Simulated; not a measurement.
## AlRu: one change and its effect

System: AlRu (2 atoms in the cell).
Method of the first run: DFT PBEsol, scalar-relativistic, plane waves, PAW, no spin polarisation.

The structure derives from an entry of the Crystallography Open Database. Text and figures count atoms from 1; the logs count them from 0 in places.

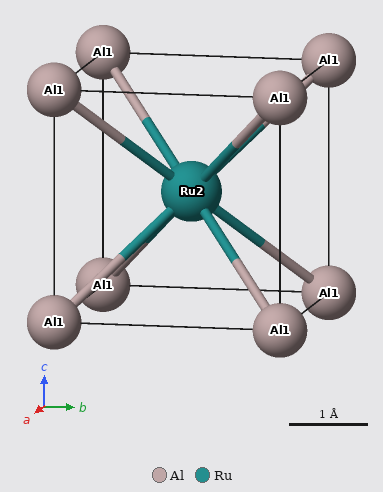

Figure 1. The structure as given in the input (ball-and-stick view of the cell of the calculation, seen slightly off an axis; atoms are numbered from 1 in the order of the input).

## Input file, the first run
```yaml
crystal:
  lattice:
    - [2.9916, 0.0, 0.0]
    - [0.0, 2.9916, 0.0]
    - [0.0, 0.0, 3.051432]
  atoms:
    - { symbol: Al, position: [0.0, 0.0, 0.0] }
    - { symbol: Ru, position: [0.5, 0.5, 0.5] }
basis:
  ecutwfc: 420
kpoints:
  mp_grid: { grid: [16, 16, 16] }
hamiltonian:
  xc: pbesol
scf:
  occupations: { method: gaussian, width: 0.15 }
output:
  forces: true
  stress: true
  eigenvalues: true
```

Command:
```bash
dft run input.yaml --threads 1 --pin off --max-ram 2560MiB --backend cpu --events-out ev --progress --plain --runs-dir out
```

Hardware: 1 thread of Intel Xeon @ 2.70GHz, 189 GiB of memory available, shared host.

## Output, shortened to warnings, some set-up lines, iterations and results (the first run)
```
Basis set: ecut = 420 eV, 503 PW (Γ), exchange–correlation on 40×40×48 points (8 copies of the dense FFT grid, shifted against one another)
Symmetry: 16 space group operations
k-points: 405 of 4096
Initial density: superposition of atomic densities (neutral atoms: chi_scale 0, normalization atom), corrected by the library's trained network
[...]
SCF iter   1: F=—  HF=-6342.293969 eV  |F-HF|=—  |Δ(HF+E_count)|=         —  Δρ=8.83e-3  dr2=2.54e-2  ethr=1.77e-3  ⟨swp⟩=5.0  Hψ=27387  notcnv=0
SCF iter   2: F=—  HF=-6342.290662 eV  |F-HF|=—  |Δ(HF+E_count)|=   3.31e-3  Δρ=5.04e-3  dr2=9.26e-3  ethr=1.34e-4  ⟨swp⟩=1.0  Hψ=8926  notcnv=0
SCF iter   3: F=—  HF=-6342.288702 eV  |F-HF|=—  |Δ(HF+E_count)|=   1.96e-3  Δρ=5.40e-4  dr2=7.93e-5  ethr=4.87e-5  ⟨swp⟩=2.4  Hψ=7983  notcnv=0
SCF iter   4: F=—  HF=-6342.288635 eV  |F-HF|=—  |Δ(HF+E_count)|=   6.77e-5  Δρ=1.17e-4  dr2=3.06e-6  ethr=4.17e-7  ⟨swp⟩=2.0  Hψ=8701  notcnv=0
SCF iter   5: F=-6342.288634 eV  HF=-6342.288634 eV  |F-HF|=2.01e-8  |Δ(HF+E_count)|=   1.92e-7  Δρ=1.39e-5  dr2=3.42e-8  ethr=1.61e-8  ⟨swp⟩=2.5  Hψ=8911  notcnv=0
SCF iter   6: F=-6342.288634 eV  HF=-6342.288634 eV  |F-HF|=1.45e-9  |Δ(HF+E_count)|=   7.30e-9  Δρ=3.18e-6  dr2=1.95e-9  ethr=1.80e-10  ⟨swp⟩=2.7  Hψ=21199  notcnv=0
SCF 1 converged in 6 iterations: F = -6342.288634 eV  dr2 = 1.95e-9
SCF converged after 6 iterations
Free energy (F): -6342.288634 eV
Harris-Foulkes:  -6342.288634 eV  (|F-HF|=1.45e-9)
Internal energy: -6342.269101 eV  (E = F + TS)
E sigma→0 (E₀):  -6342.278868 eV
Entropy (-TS):   -0.019533 eV (-9.767 meV/atom)
Fermi energy:    15.627876 eV
--- Per-component energies (eV) ---
  E_band       = -128.314037
  E_kinetic    = 541.944745
  E_local      = -1818.212631  (includes V_loc(G=0)·N_el)
  E_nonlocal   = 356.405780
  E_hartree    = 644.341058
  E_xc         = -230.230908
  E_vxc        = -269.599632  (∫ρ·V_xc dr)
  E_paw        = -3855.247559  (= ΣΔE_a)
  E_vpaw       = -227.535008  (= ΣTr[D̂ρ^β])
  E_aug_tail   = -0.000188  (compensation charges beyond the density's cutoff)
  E_ewald      = -1981.541832
  E_core_change = 0.272435  (= ΣΔE_core)
  E_smearing   = -0.019533  (= −TS)
  E_closure    = -0.000000  (closes the sum)
  Σ components = -6342.288634   (vs F -6342.288634, Δ=0.00e0)
--- Forces (eV/Å), atoms counted from 1 ---
  atom   1  Al    -0.00000000     0.00000000     0.00000000
  atom   2  Ru     0.00000000     0.00000000     0.00000000
  max |Σ_I F_I| component: 4.33e-29 eV/Å
--- Stress (GPa, compression-positive) ---
       -6.040923       0.000000       0.000000
        0.000000      -6.040923       0.000000
        0.000000       0.000000      -9.144962
  P = ⅓ Tr σ = -7.0756 GPa (-70.756 kbar)
```

For the second run the input was changed thus:
```diff
-  mp_grid: { grid: [16, 16, 16] }
+  mp_grid: { grid: [13, 13, 13], shift: [0.5, 0.5, 0.5] }
```

What does this change do to the results?

The free energy of the second run is 0.44 meV per atom higher, which measures how much it depends on this numerical setting. The number of SCF iterations is the same. The irreducible k-points go from 405 to 196. On the same kind of shared host the second run took about 0.64 times as long.

## Output, shortened to warnings, some set-up lines, iterations and results (the second run)
```
Basis set: ecut = 420 eV, 503 PW (Γ), exchange–correlation on 40×40×48 points (8 copies of the dense FFT grid, shifted against one another)
Symmetry: 16 space group operations
k-points: 196 of 2197
Initial density: superposition of atomic densities (neutral atoms: chi_scale 0, normalization atom), corrected by the library's trained network
[...]
SCF iter   1: F=—  HF=-6342.293733 eV  |F-HF|=—  |Δ(HF+E_count)|=         —  Δρ=9.79e-3  dr2=2.81e-2  ethr=1.77e-3  ⟨swp⟩=5.0  Hψ=13374  notcnv=0
SCF iter   2: F=—  HF=-6342.289966 eV  |F-HF|=—  |Δ(HF+E_count)|=   3.77e-3  Δρ=5.50e-3  dr2=1.01e-2  ethr=1.48e-4  ⟨swp⟩=1.1  Hψ=4322  notcnv=0
SCF iter   3: F=—  HF=-6342.287827 eV  |F-HF|=—  |Δ(HF+E_count)|=   2.14e-3  Δρ=5.59e-4  dr2=8.15e-5  ethr=5.29e-5  ⟨swp⟩=2.4  Hψ=3877  notcnv=0
SCF iter   4: F=—  HF=-6342.287759 eV  |F-HF|=—  |Δ(HF+E_count)|=   6.77e-5  Δρ=1.29e-4  dr2=3.83e-6  ethr=4.29e-7  ⟨swp⟩=2.0  Hψ=4205  notcnv=0
SCF iter   5: F=-6342.287759 eV  HF=-6342.287759 eV  |F-HF|=3.13e-8  |Δ(HF+E_count)|=   4.15e-7  Δρ=1.69e-5  dr2=4.89e-8  ethr=2.01e-8  ⟨swp⟩=2.6  Hψ=4208  notcnv=0
SCF iter   6: F=-6342.287759 eV  HF=-6342.287759 eV  |F-HF|=2.71e-9  |Δ(HF+E_count)|=   1.32e-8  Δρ=4.60e-6  dr2=3.68e-9  ethr=2.58e-10  ⟨swp⟩=3.1  Hψ=10535  notcnv=0
SCF 1 converged in 6 iterations: F = -6342.287759 eV  dr2 = 3.68e-9
SCF converged after 6 iterations
Free energy (F): -6342.287759 eV
Harris-Foulkes:  -6342.287759 eV  (|F-HF|=2.71e-9)
Internal energy: -6342.268449 eV  (E = F + TS)
E sigma→0 (E₀):  -6342.278104 eV
Entropy (-TS):   -0.019310 eV (-9.655 meV/atom)
Fermi energy:    15.593026 eV
--- Per-component energies (eV) ---
  E_band       = -128.388208
  E_kinetic    = 541.888704
  E_local      = -1818.069230  (includes V_loc(G=0)·N_el)
  E_nonlocal   = 356.377790
  E_hartree    = 644.258506
  E_xc         = -230.223832
  E_vxc        = -269.590536  (∫ρ·V_xc dr)
  E_paw        = -3855.230801  (= ΣΔE_a)
  E_vpaw       = -227.511935  (= ΣTr[D̂ρ^β])
  E_aug_tail   = -0.000188  (compensation charges beyond the density's cutoff)
  E_ewald      = -1981.541832
  E_core_change = 0.272435  (= ΣΔE_core)
  E_smearing   = -0.019310  (= −TS)
  E_closure    = 0.000000  (closes the sum)
  Σ components = -6342.287759   (vs F -6342.287759, Δ=0.00e0)
--- Forces (eV/Å), atoms counted from 1 ---
  atom   1  Al    -0.00000000    -0.00000000     0.00000000
  atom   2  Ru     0.00000000    -0.00000000     0.00000000
  max |Σ_I F_I| component: 6.41e-30 eV/Å
--- Stress (GPa, compression-positive) ---
       -6.062629       0.000000       0.000000
        0.000000      -6.062629       0.000000
        0.000000       0.000000      -9.195228
  P = ⅓ Tr σ = -7.1068 GPa (-71.068 kbar)
```

## The two runs side by side

```csv
quantity,the first run,the second run
outcome,converged,converged
free energy per atom (eV),−3171.1443,−3171.1439
"energy per atom, smearing taken to zero (eV)",−3171.1394,−3171.1391
gap on the mesh (eV),0.00,0.00
pressure (GPa),−7.08,−7.11
largest force (eV/Å),0.000,0.000
SCF iterations,6,6
irreducible k-points,405,196
plane waves at Γ,503,503
wall time (shared host),6 s,3.9 s
```

For the first run: The cell is under a tension of 7.1 GPa at this level, so it is not at its equilibrium volume. For the second run: These settings are looser than, or depart from, a standard set-up, so the numbers are not reference values for this system.
